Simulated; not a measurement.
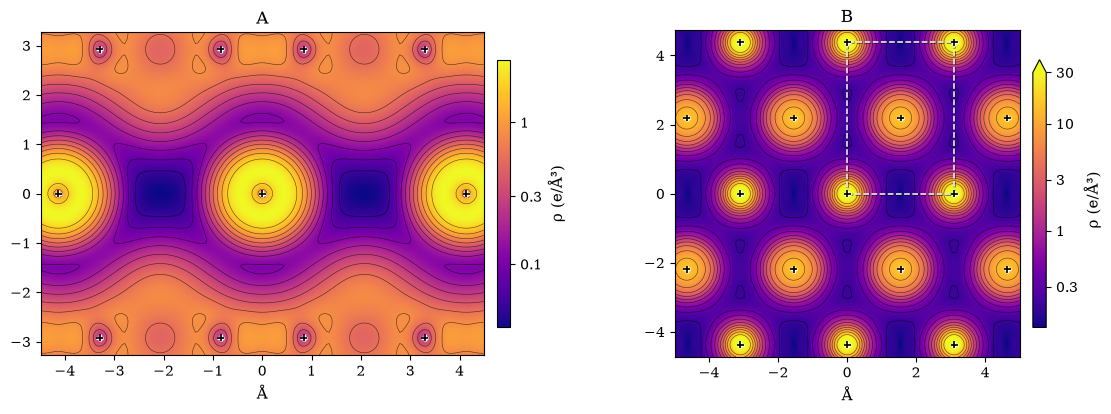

The valence pseudo-density of 2 systems, each on a plane through atoms (crosses mark nuclei in the plane).

The calculation used DFT LDA, scalar-relativistic, plane waves, PAW.

System 1: ZnAu, the (110) plane of the conventional cell. Space group Pm-3m; computed without spin polarisation.

```
Zn Au
1.0
     3.09595    0.00000    0.00000
     0.00000    3.09595    0.00000
     0.00000    0.00000    3.09595
Zn Au
1 1
Direct
  0.50000 0.50000 0.50000
  0.00000 0.00000 0.00000
```

System 2: SrB6, the (011̄) plane of the conventional cell. Space group Pm-3m.

### Which map belongs to which system?

Panel A is system 2, SrB6: the plane holds Sr and B. B–B (1.68 Å): the density is about 1 e/Å³ at the midpoint. Panel B is system 1, ZnAu: the plane holds Zn and Au. Zn–Au (2.68 Å): the density is about 0.32 e/Å³ at the midpoint.

Timing: of two timed runs behind this (LDA cell relaxation; inputs of 2 to 7 atoms), the shorter took 16 s of wall time and the longer 19 s, on 1 to 2 threads (processor not recorded). The program was a development build.
